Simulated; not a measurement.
**TaTi: geometry relaxation (part 3 of 3)**

The same run, continued: TaTi (interface cell, 8 atoms in the cell); DFT PBE, scalar-relativistic, plane waves, PAW, no spin polarisation; cutoff 420 eV, 12×12×2 k-mesh, Gaussian smearing of 0.1 eV. The structure derives from an entry of the Crystallography Open Database. It belongs to a series of runs on one base structure; here: coherent stack.

Geometry of the input (Å; fractional positions):
```
2.9861  0.0000  0.0000
-1.4931  2.5861  0.0000
11.9313  6.8886  19.0736
Ta 0.5270  0.2635  0.0262
Ta 0.5127  0.2563  0.1540
Ta 0.4983  0.2492  0.2819
Ta 0.4840  0.2420  0.4097
Ti 0.4840  0.2420  0.5347
Ti 0.4983  0.2492  0.6569
Ti 0.5127  0.2563  0.7790
Ti 0.5270  0.2635  0.9012
```

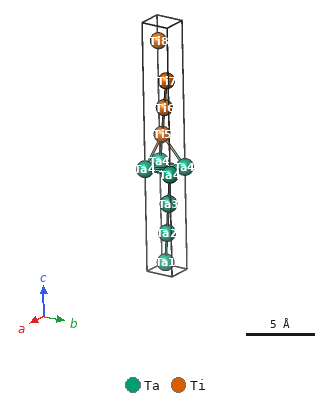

The geometry at step 8 of the log (ball-and-stick view of the reduced cell, seen slightly off an axis; atoms are numbered from 1 in the order of the input).

## What the program printed, continued
```
  k-point 85: bands = ["-51.9711", "-51.9686", "-51.9290", "-51.9026", "-41.1837", "-41.1797", "-41.1559", "-41.1360", "-19.1123", "-18.9753", "-18.9389", "-18.9122", "-18.5266", "-18.4593", "-18.4342", "-18.3874", "-18.3689", "-18.3253", "-18.2687", "-18.1058", "-17.7395", "-17.7131", "-17.6746", "-17.6461", "-17.4394", "-17.4225", "-17.4074", "-17.3976", "-17.3742", "-17.3327", "-17.2804", "-17.2708", "11.2323", "11.3541", "11.7801", "11.8938", "12.5516", "12.8827", "12.9270", "13.2863", "13.2920", "13.5064", "14.0693", "14.1697", "14.2819", "14.3526", "15.0297", "15.2818", "15.4114", "15.7358", "16.0430", "16.0512", "16.0595", "16.1526", "16.2865", "16.7737", "16.9021", "16.9087", "16.9133", "17.5746"]
--- Relaxed structure (13 steps of the walk, 11 accepted, 1 SCFs on fresh bases) ---
  F+E_penalty+E_count = -49726.52379671 eV   max|allowed force component| = 6.036e-3 eV/Å   (the final SCF, on the basis selected at the relaxed cell)
  cell:  # Å, volume = 147.2442 Å³
    - [2.9836461822756983, -0.001431471154149558, -0.12165232434444388]
    - [-1.4930627815225603, 2.586060596487005, 1.0634648641160198e-11]
    - [11.141100056931315, 6.432317116861366, 18.482691737587363]
  atoms:
    - { symbol: Ta, position: [0.6771892613951892, 0.33859463071009444, 0.025779196446550003] }
    - { symbol: Ta, position: [0.560545823060183, 0.2802729115425914, 0.15403556303340743] }
    - { symbol: Ta, position: [0.45045749198981677, 0.22522874600740872, 0.28188131261659244] }
    - { symbol: Ta, position: [0.33381405365481087, 0.1669070268399051, 0.4101376792034499] }
    - { symbol: Ti, position: [0.3302010958344854, 0.16510054792974183, 0.535031098499836] }
    - { symbol: Ti, position: [0.4471785610470431, 0.22358928053602067, 0.6560328280518011] }
    - { symbol: Ti, position: [0.5638247540029577, 0.2819123770139784, 0.7798840475981986] }
    - { symbol: Ti, position: [0.6808022192155168, 0.3404011096202577, 0.9008857771501637] }
--- Löwdin populations: 8 sites ---
  site symbol       q [e]
     0     Ta     12.9763
     1     Ta     12.8899
     2     Ta     12.8899
     3     Ta     12.9763
     4     Ti     11.7767
     5     Ti     11.8597
     6     Ti     11.8597
     7     Ti     11.7767
  spilling = 0.009947 (of n_electrons = 100.000000)
```

## File populations.tsv
```
# site	symbol	l	j	q
# orbitals = lowdin
# n_electrons = 100.000000
# spilling = 0.009947
0	Ta	0_5S	-	1.955315
0	Ta	0_6S	-	0.910650
0	Ta	1_5P	-	5.980764
0	Ta	2_5D	-	4.129611
1	Ta	0_5S	-	1.953522
1	Ta	0_6S	-	0.867942
1	Ta	1_5P	-	5.979407
1	Ta	2_5D	-	4.089026
2	Ta	0_5S	-	1.953522
2	Ta	0_6S	-	0.867942
2	Ta	1_5P	-	5.979407
2	Ta	2_5D	-	4.089026
3	Ta	0_5S	-	1.955315
3	Ta	0_6S	-	0.910650
3	Ta	1_5P	-	5.980764
3	Ta	2_5D	-	4.129611
4	Ti	0_3S	-	1.926610
4	Ti	0_4S	-	0.892698
4	Ti	1_3P	-	5.988546
4	Ti	2_3D	-	2.968847
5	Ti	0_3S	-	1.930962
5	Ti	0_4S	-	0.934265
5	Ti	1_3P	-	5.989138
5	Ti	2_3D	-	3.005339
6	Ti	0_3S	-	1.930962
6	Ti	0_4S	-	0.934265
6	Ti	1_3P	-	5.989138
6	Ti	2_3D	-	3.005339
7	Ti	0_3S	-	1.926610
7	Ti	0_4S	-	0.892698
7	Ti	1_3P	-	5.988546
7	Ti	2_3D	-	2.968847
```

## Trajectory as extended XYZ (Å, eV, eV/Å), 14 frames, from step=1 to step=14
```
8
Lattice="2.9861 0.0000 0.0000 -1.4931 2.5861 0.0000 11.9314 6.8886 19.0736" Properties=species:S:1:pos:R:3:forces:R:3 step=1 energy=-49726.39607 pressure_GPa=-1.93
Ta    1.4931    0.8620    0.5000    0.0007   0.0004  -0.1238
Ta    2.9861    1.7240    2.9382   -0.0009  -0.0005   0.0264
Ta    4.4792    2.5861    5.3763    0.0009   0.0005  -0.0264
Ta    5.9723    3.4481    7.8145   -0.0007  -0.0004   0.1238
Ti    7.4637    4.3092   10.1987   -0.0027  -0.0016  -0.0812
Ti    8.9534    5.1693   12.5289   -0.0005  -0.0003   0.0059
Ti   10.4432    6.0294   14.8591    0.0005   0.0003  -0.0059
Ti   11.9330    6.8895   17.1894    0.0027   0.0016   0.0812
8
Lattice="2.9861 0.0000 -0.0014 -1.4931 2.5861 0.0000 11.9226 6.8835 19.1297" Properties=species:S:1:pos:R:3:forces:R:3 step=2 energy=-49726.39300 pressure_GPa=-2.58 accepted=F
Ta    1.4959    0.8637    0.4562    0.0049   0.0028   0.2008
Ta    2.9851    1.7234    2.9383   -0.0005  -0.0003  -0.0953
Ta    4.4764    2.5845    5.3993    0.0005   0.0003   0.0953
Ta    5.9656    3.4443    7.8813   -0.0049  -0.0028  -0.2008
Ti    7.4548    4.3040   10.2236   -0.0024  -0.0014   0.0615
Ti    8.9461    5.1650   12.5647   -0.0009  -0.0005   0.0336
Ti   10.4380    6.0264   14.9026    0.0009   0.0005  -0.0336
Ti   11.9293    6.8874   17.2436    0.0024   0.0014  -0.0615
8
Lattice="2.9861 0.0000 -0.0016 -1.4931 2.5861 0.0000 11.9214 6.8828 19.0982" Properties=species:S:1:pos:R:3:forces:R:3 step=3 energy=-49726.39880 pressure_GPa=-2.22
Ta    1.4966    0.8640    0.4849    0.0056   0.0032  -0.0019
Ta    2.9853    1.7236    2.9373   -0.0003  -0.0002   0.0028
Ta    4.4757    2.5840    5.3864    0.0003   0.0002  -0.0028
Ta    5.9644    3.4436    7.8388   -0.0056  -0.0032   0.0019
Ti    7.4537    4.3034   10.2026   -0.0026  -0.0015  -0.0027
Ti    8.9450    5.1644   12.5450   -0.0004  -0.0002   0.0069
Ti   10.4374    6.0261   14.8769    0.0004   0.0002  -0.0069
Ti   11.9287    6.8871   17.2192    0.0026   0.0015   0.0027
8
Lattice="2.9861 -0.0000 -0.0032 -1.4931 2.5861 0.0000 11.9109 6.8767 19.0809" Properties=species:S:1:pos:R:3:forces:R:3 step=4 energy=-49726.39911 pressure_GPa=-2.17
Ta    1.5015    0.8669    0.4815    0.0108   0.0062   0.0099
Ta    2.9852    1.7235    2.9334    0.0014   0.0008  -0.0036
Ta    4.4711    2.5814    5.3810   -0.0014  -0.0008   0.0036
Ta    5.9549    3.4381    7.8330   -0.0108  -0.0062  -0.0099
Ti    7.4434    4.2974   10.1931   -0.0029  -0.0017   0.0020
Ti    8.9363    5.1594   12.5343   -0.0001  -0.0001   0.0005
Ti   10.4309    6.0223   14.8610    0.0001   0.0001  -0.0005
Ti   11.9238    6.8842   17.2023    0.0029   0.0017  -0.0020
8
Lattice="2.9861 -0.0000 -0.0058 -1.4931 2.5861 0.0000 11.8944 6.8672 19.0713" Properties=species:S:1:pos:R:3:forces:R:3 step=5 energy=-49726.39987 pressure_GPa=-2.19
Ta    1.5101    0.8718    0.4803    0.0184   0.0106   0.0109
Ta    2.9859    1.7239    2.9307    0.0045   0.0026  -0.0023
Ta    4.4633    2.5769    5.3770   -0.0045  -0.0026   0.0023
Ta    5.9391    3.4290    7.8274   -0.0184  -0.0106  -0.0109
Ti    7.4277    4.2884   10.1853   -0.0038  -0.0022   0.0076
Ti    8.9233    5.1519   12.5265    0.0003   0.0002   0.0004
Ti   10.4203    6.0162   14.8525   -0.0003  -0.0002  -0.0004
Ti   11.9159    6.8796   17.1937    0.0038   0.0022  -0.0076
8
Lattice="2.9861 -0.0000 -0.0200 -1.4931 2.5861 0.0000 11.8033 6.8146 19.0046" Properties=species:S:1:pos:R:3:forces:R:3 step=6 energy=-49726.40539 pressure_GPa=-2.25
Ta    1.5317    0.8843    0.4723    0.0415   0.0239   0.0048
Ta    2.9802    1.7206    2.9131    0.0141   0.0082   0.0059
Ta    4.4292    2.5572    5.3511   -0.0141  -0.0082  -0.0059
Ta    5.8777    3.3935    7.7919   -0.0415  -0.0239  -0.0048
Ti    7.3688    4.2544   10.1400   -0.0153  -0.0088   0.0182
Ti    8.8622    5.1166   12.4753   -0.0011  -0.0006  -0.0036
Ti   10.3505    5.9759   14.7935    0.0011   0.0006   0.0036
Ti   11.8438    6.8380   17.1288    0.0153   0.0088  -0.0182
8
Lattice="2.9856 -0.0003 -0.0534 -1.4931 2.5861 0.0000 11.5874 6.6900 18.8254" Properties=species:S:1:pos:R:3:forces:R:3 step=7 energy=-49726.42424 pressure_GPa=-2.27
Ta    1.5720    0.9076    0.4474    0.0682   0.0394  -0.0060
Ta    2.9625    1.7104    2.8671    0.0273   0.0158   0.0207
Ta    4.3524    2.5129    5.2851   -0.0273  -0.0158  -0.0207
Ta    5.7429    3.3157    7.7048   -0.0682  -0.0394   0.0060
Ti    7.2390    4.1794   10.0312   -0.0479  -0.0276   0.0206
Ti    8.7206    5.0348   12.3422   -0.0066  -0.0038  -0.0262
Ti   10.1818    5.8785   14.6355    0.0066   0.0038   0.0262
Ti   11.6633    6.7338   16.9466    0.0479   0.0276  -0.0206
8
Lattice="2.9821 -0.0023 -0.1544 -1.4931 2.5861 0.0000 10.9240 6.3070 18.2816" Properties=species:S:1:pos:R:3:forces:R:3 step=8 energy=-49726.46720 pressure_GPa=-1.85
Ta    1.7218    0.9941    0.3576   -0.0580  -0.0335   0.0685
Ta    2.9167    1.6839    2.7243    0.0110   0.0063   0.0476
Ta    4.1055    2.3703    5.0889   -0.0110  -0.0063  -0.0476
Ta    5.3003    3.0601    7.4556    0.0580   0.0335  -0.0685
Ti    6.8024    3.9274    9.7114   -0.1443  -0.0833   0.0814
Ti    8.2715    4.7756   11.9371   -0.0022  -0.0013  -0.1042
Ti    9.6746    5.5857   14.1577    0.0022   0.0013   0.1042
Ti   11.1438    6.4339   16.3834    0.1443   0.0833  -0.0814
8
Lattice="2.9840 -0.0012 -0.1134 -1.4931 2.5861 0.0000 11.1955 6.4637 18.5348" Properties=species:S:1:pos:R:3:forces:R:3 step=9 energy=-49726.50250 pressure_GPa=-2.56
Ta    1.7426    1.0061    0.3883    0.0317   0.0183   0.0922
Ta    2.9644    1.7115    2.7887   -0.0058  -0.0034  -0.0272
Ta    4.1780    2.4122    5.1763    0.0058   0.0034   0.0272
Ta    5.3998    3.1176    7.5767   -0.0317  -0.0183  -0.0922
Ti    6.8655    3.9638    9.8784   -0.0597  -0.0345   0.0123
Ti    8.4268    4.8652   12.1154   -0.0279  -0.0161  -0.0336
Ti    9.9111    5.7222   14.3845    0.0279   0.0161   0.0336
Ti   11.4724    6.6236   16.6214    0.0597   0.0345  -0.0123
8
Lattice="2.9838 -0.0013 -0.1169 -1.4931 2.5861 0.0000 11.1723 6.4504 18.4757" Properties=species:S:1:pos:R:3:forces:R:3 step=10 energy=-49726.52095 pressure_GPa=-2.21
Ta    1.8185    1.0499    0.3908    0.0051   0.0030   0.0420
Ta    2.9789    1.7198    2.7790   -0.0020  -0.0011  -0.0181
Ta    4.1533    2.3979    5.1567    0.0020   0.0011   0.0181
Ta    5.3137    3.0678    7.5449   -0.0051  -0.0030  -0.0420
Ti    6.6806    3.8570    9.8453    0.0218   0.0126   0.0429
Ti    8.2993    4.7916   12.0733    0.0101   0.0059  -0.0376
Ti   10.0052    5.7765   14.3381   -0.0101  -0.0059   0.0376
Ti   11.6239    6.7111   16.5660   -0.0218  -0.0126  -0.0429
8
Lattice="2.9836 -0.0015 -0.1225 -1.4931 2.5861 0.0000 11.1355 6.4291 18.4984" Properties=species:S:1:pos:R:3:forces:R:3 step=11 energy=-49726.52241 pressure_GPa=-2.50
Ta    1.8089    1.0444    0.3975   -0.0130  -0.0075  -0.0209
Ta    2.9729    1.7164    2.7816   -0.0068  -0.0039   0.0048
Ta    4.1430    2.3920    5.1583    0.0068   0.0039  -0.0048
Ta    5.3070    3.0640    7.5424    0.0130   0.0075   0.0209
Ti    6.6995    3.8679    9.8557   -0.0066  -0.0038  -0.0117
Ti    8.3078    4.7965   12.0736   -0.0023  -0.0013   0.0308
Ti    9.9436    5.7409   14.3648    0.0023   0.0013  -0.0308
Ti   11.5519    6.6695   16.5826    0.0066   0.0038   0.0117
8
Lattice="2.9838 -0.0013 -0.1173 -1.4931 2.5861 0.0000 11.1696 6.4488 18.4653" Properties=species:S:1:pos:R:3:forces:R:3 step=12 energy=-49726.52165 pressure_GPa=-2.17 accepted=F
Ta    1.7902    1.0336    0.3954    0.0052   0.0030   0.0030
Ta    2.9641    1.7113    2.7798    0.0345   0.0199  -0.0263
Ta    4.1668    2.4057    5.1509   -0.0345  -0.0199   0.0263
Ta    5.3407    3.0835    7.5353   -0.0052  -0.0030  -0.0030
Ti    6.7228    3.8814    9.8439   -0.0020  -0.0012  -0.0110
Ti    8.3303    4.8095   12.0651   -0.0033  -0.0019  -0.0185
Ti    9.9703    5.7564   14.3309    0.0033   0.0019   0.0185
Ti   11.5778    6.6844   16.5521    0.0020   0.0012   0.0110
8
Lattice="2.9836 -0.0014 -0.1217 -1.4931 2.5861 0.0000 11.1411 6.4323 18.4827" Properties=species:S:1:pos:R:3:forces:R:3 step=13 energy=-49726.52299 pressure_GPa=-2.40
Ta    1.8022    1.0405    0.3941   -0.0009  -0.0005  -0.0004
Ta    2.9701    1.7148    2.7788   -0.0020  -0.0011  -0.0020
Ta    4.1482    2.3950    5.1551    0.0020   0.0011   0.0020
Ta    5.3162    3.0693    7.5398    0.0009   0.0005   0.0004
Ti    6.6995    3.8680    9.8486    0.0000   0.0000   0.0035
Ti    8.3093    4.7974   12.0709   -0.0025  -0.0014  -0.0060
Ti    9.9501    5.7447   14.3458    0.0025   0.0014   0.0060
Ti   11.5599    6.6741   16.5680    0.0000   0.0000  -0.0035
8
Lattice="2.9836 -0.0014 -0.1217 -1.4931 2.5861 0.0000 11.1411 6.4323 18.4827" Properties=species:S:1:pos:R:3:forces:R:3 step=14 energy=-49726.52380 pressure_GPa=-2.39
Ta    1.8022    1.0405    0.3941   -0.0009  -0.0005  -0.0003
Ta    2.9701    1.7148    2.7788   -0.0020  -0.0011  -0.0020
Ta    4.1482    2.3950    5.1551    0.0020   0.0011   0.0020
Ta    5.3162    3.0693    7.5398    0.0009   0.0005   0.0003
Ti    6.6995    3.8680    9.8486    0.0000   0.0000   0.0035
Ti    8.3093    4.7974   12.0709   -0.0025  -0.0015  -0.0060
Ti    9.9501    5.7447   14.3458    0.0025   0.0015   0.0060
Ti   11.5599    6.6741   16.5680    0.0000   0.0000  -0.0035
```

## Results in brief

| quantity | value |
| --- | --- |
| outcome | converged |
| electrons treated | 100 |
| free energy | −49726.5238 eV |
| Fermi energy | 15.421 eV |
| gap on the k-point mesh | none (metallic) |
| final volume | 147.24 Å³ |
| largest force (length of the vector) at the end | 0.007 eV/Å |
| hardware | 1 thread of AMD EPYC 7571, 32 GiB of memory available, shared host |
| wall time | 27 min |
| peak memory | 0.87 GiB |

## Remarks

Spin–orbit coupling is left out, which matters for Ta.
